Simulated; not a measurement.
Band edges of CsI (Fm-3m).

The calculation's input:

```yaml
crystal:
  lattice:
    - [0.0, 3.90508125, 3.90508125]
    - [3.90508125, 0.0, 3.90508125]
    - [3.90508125, 3.90508125, 0.0]
  atoms:
    - { symbol: Cs, position: [0.0, 0.0, 0.0] }
    - { symbol: I, position: [0.5, 0.5, 0.5] }
basis:
  ecutwfc: 420
kpoints:
  mp_grid: { grid: [10, 10, 10] }
hamiltonian:
  xc: pbe
scf:
  occupations: { method: gaussian, width: 0.05 }
output:
  forces: true
  eigenvalues: true
  eigenstates:
    nscf_kmesh: { grid: [26, 26, 26] }
    top_band: c6
    de_dk: true
    localisation: true
  stress: true
checkpoint:
  write: ck
  compress: false
  write_wavefunctions: false
  write_every: 100000
```

Run with:

```sh
dft run input.yaml --threads 1 --pin off --max-ram 3072MiB --backend cpu --events-out ev --progress --plain --runs-dir out
```

The calculation used DFT PBE, scalar-relativistic, plane waves, PAW; levels and slopes on a dense k mesh at the converged density. No spin polarisation. The levels come from a k mesh of 26×26×26 points. Unrelaxed database geometry. The cell comes from a database of computed structures, not from a measurement.

Masses come from a second pass at points close to the extrema; at the energies drawn a band may no longer be parabolic.

The gap is direct, 3.91 eV at this level of theory, which underestimates gaps and can reorder valleys that lie close.

Valence band: one maximum at Γ, three bands meeting there, with masses of 0.51 and 5.98 mₑ among them, each the same along x, y and z. Band 13 forms the valence edge; band 12 meets it there and band 11 meets it there.
Conduction band: one minimum at Γ, mass 0.35 mₑ in all directions; three equivalent minima at X, 0.59 eV above the edge, principal masses 0.46, 0.46 and 1.27 mₑ. Band 14 forms the conduction edge.

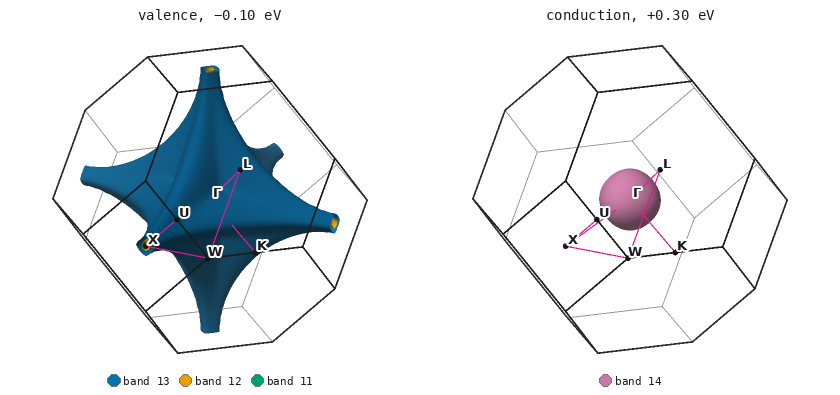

Constant-energy surfaces near the two band edges, measured from each edge.

Where one band's surface lies inside another's, the outer one hides all or part of it.

Spin-orbit coupling, left out here, can change the gap, its kind, the place of the band edges and the masses, since the compound holds Cs and I.

Time for the whole run: 53 s on 1 thread of Arm Neoverse V1, on a shared host, peak memory 0.78 GiB.
